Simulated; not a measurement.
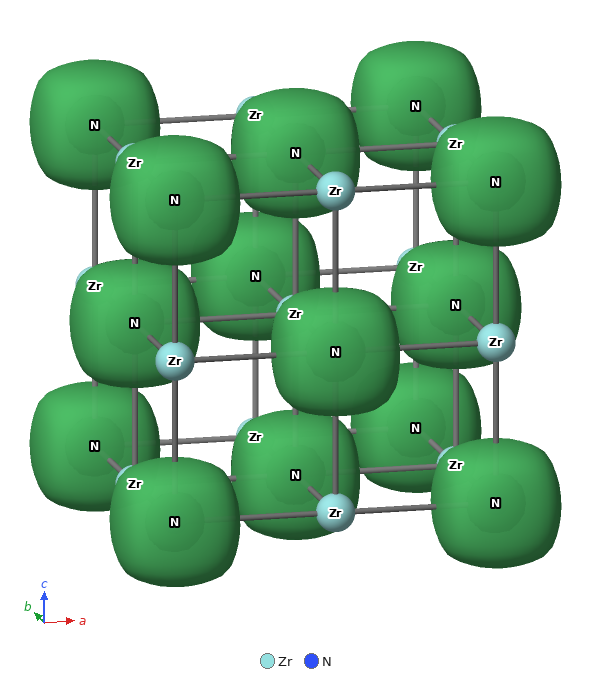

Figure. ZrN. Isosurface of the electron localisation function at 0.65 (green), seen slightly off an axis. Core shells and regions of very low density are left out. Sticks mark near contacts.

Space group Fm-3m; computed pressure about −6 GPa in this cell.

Level of theory: Kohn-Sham DFT of a periodic cell, HSE06, spin-orbit coupling, built-in PAW.

> What do the ELF domains correspond to?

At this value the surface marks out four regions wrapped around N (the valence shell of each), counted in one cell of 8 atoms. Regions shared between cells count once. Along the contacts the grid gives the following. Zr–N (2.30 Å): the ELF peaks at about 0.80 in the valence shell of N, 0.7 Å from its nucleus, and drops to about 0.15 between the two atoms (no localised pair shows between them).

Run time: the HSE06 single point with spin-orbit coupling behind this (2 atoms in its input) needed 33 s of wall time on 2 threads of Intel Xeon Platinum 8375C (Ice Lake), with a peak memory of 0.71 GiB. The host was shared with other jobs. The program was a development build.
